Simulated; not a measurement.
Hf$_{3}$N$_{2}$

```
Hf N
1.0
     3.20890    0.00000    0.00000
    -1.60445    2.77899    0.00000
     0.00000    0.00000   23.31609
Hf N
9 6
Direct
  0.66667 0.33333 0.11296
  0.33333 0.66667 0.44629
  0.00000 0.00000 0.77963
  0.00000 0.00000 0.22037
  0.66667 0.33333 0.55371
  0.33333 0.66667 0.88704
  0.00000 0.00000 0.00000
  0.66667 0.33333 0.33333
  0.33333 0.66667 0.66667
  0.33333 0.66667 0.27876
  0.00000 0.00000 0.61209
  0.66667 0.33333 0.94543
  0.33333 0.66667 0.05457
  0.00000 0.00000 0.38791
  0.66667 0.33333 0.72124
```

Space group R-3m; a cell that goes back to a database of computed crystals (as listed there, or changed since), not necessarily the ambient phase; started from the database_166 prototype, which need not be the ambient phase.

All numbers below come from DFT r2SCAN, scalar-relativistic, plane waves, PAW.

The density is the valence pseudo-density of a PAW calculation; it isn't the true density close to the nuclei.

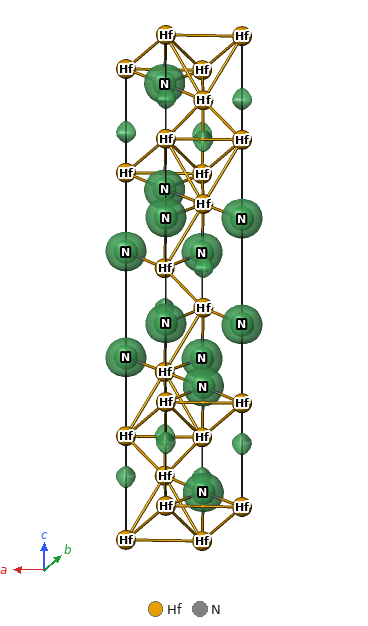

Figure 1. Isosurface of the electron localisation function at 0.75 (green), seen at an oblique angle. Core shells and regions of very low density are left out. Sticks mark near contacts.

**Where are the electrons localised?**

The ELF exceeds this value in six regions wrapped around N (the valence shell of each) and six pockets between the atoms, centred on no nucleus (multi-centre or interstitial), counted in one cell of 15 atoms. Any copies at cell faces, edges or corners count once. Profiles from the grid: Hf–N (2.25 Å): the ELF peaks at about 0.80 in the valence shell of N, 0.6 Å from its nucleus, and is about 0.15 at the midpoint: no shared electron pair shows on this line. Hf–Hf (3.12 Å): the ELF is about 0.30 at the midpoint (no localised pair shows between them).

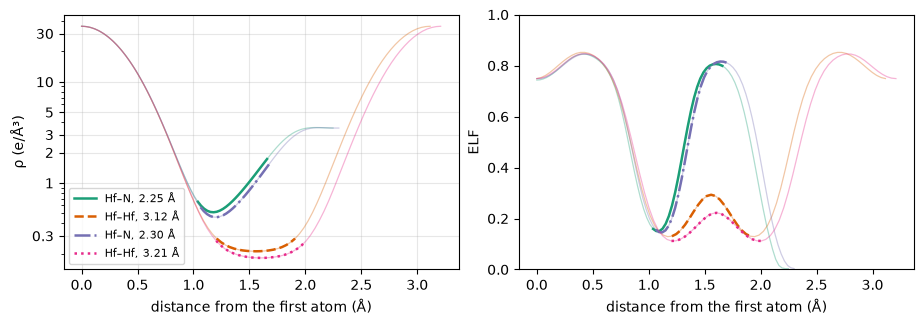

Figure 2. Valence pseudo-density and ELF along straight lines between neighbouring atoms. Thin, pale parts lie inside the atomic spheres.

**What can be read from the curves?**

Hf–N (2.25 Å): the density is about 0.53 e/Å³ at the midpoint; the ELF peaks at about 0.80 in the valence shell of N, 0.6 Å from its nucleus, and is about 0.15 at the midpoint; no shared electron pair shows on this line.
Hf–Hf (3.12 Å): ρ is about 0.21 e/Å³ halfway; the ELF is about 0.30 at the midpoint: no localised pair shows between them.
Hf–N (2.30 Å): ρ is about 0.47 e/Å³ halfway; the ELF peaks at about 0.80 in the valence shell of N, 0.7 Å from its nucleus, and drops to about 0.15 between the two atoms: no localised pair shows between them.
Hf–Hf (3.21 Å): ρ is about 0.18 e/Å³ halfway; the ELF is about 0.20 at the midpoint; no shared electron pair shows on this line.

**Does the calculation make it a metal, or give it a gap?**

It is gapless in this calculation (a metal or semimetal).

Run time: the r2SCAN cell relaxation behind this (5 atoms in its input) needed 10 min on one thread of Arm Neoverse V2, with a peak memory of 0.97 GiB. The command was `dft run input.yaml --threads 1 --pin off --max-ram 3072MiB --backend cpu --events-out ev --progress --plain --runs-dir out`. The host was shared with other jobs. The program was a development build.
